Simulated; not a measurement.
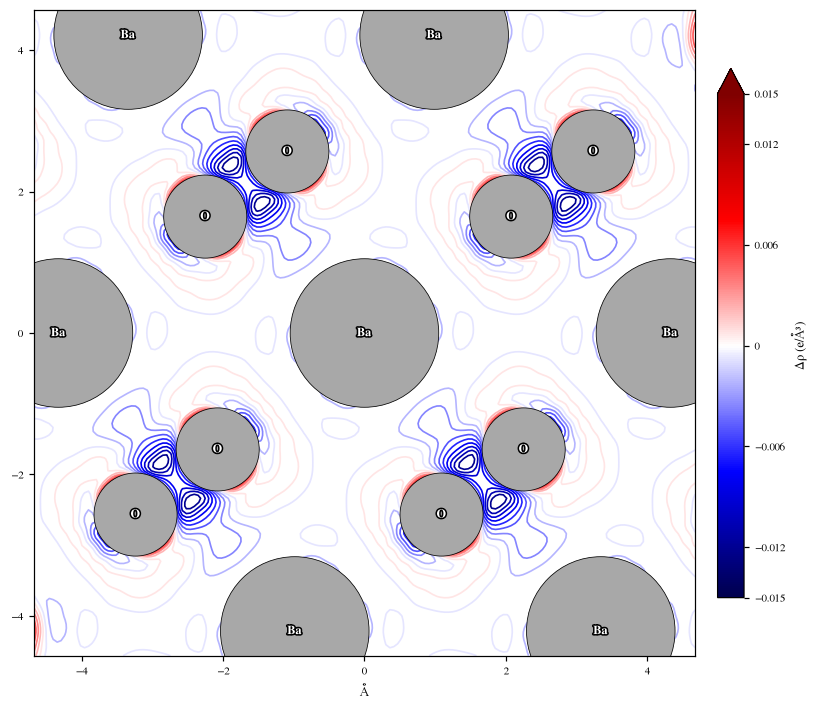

BaO2. Difference of the valence pseudo-densities of two functionals at the same geometry, on the (001) plane of the calculation cell: one of BLYP and PBE less the other.

Both computed with an electronic-structure code (plane waves, PAW), on the same k-point mesh. Grey discs cover the atomic cores.

```
Ba O
1.0
    -1.90080    1.90080    3.38930
     1.90080   -1.90080    3.38930
     1.90080    1.90080   -3.38930
Ba O
1 2
Direct
  0.00000 0.00000 0.00000
  0.60930 0.60930 0.00000
  0.39070 0.39070 0.00000
```

Q: Which was subtracted from which, and what does the map show?

A: It is BLYP less PBE. Against PBE, BLYP gives a change of −0.009 e/Å³ at the midpoint of O–O.

Timing: of two timed runs behind this (inputs of 3 atoms), the shorter took 2 s of wall time and the longer 2.3 s, on 2 threads of Arm Neoverse V2. The hosts were shared with other jobs. The program was a development build.
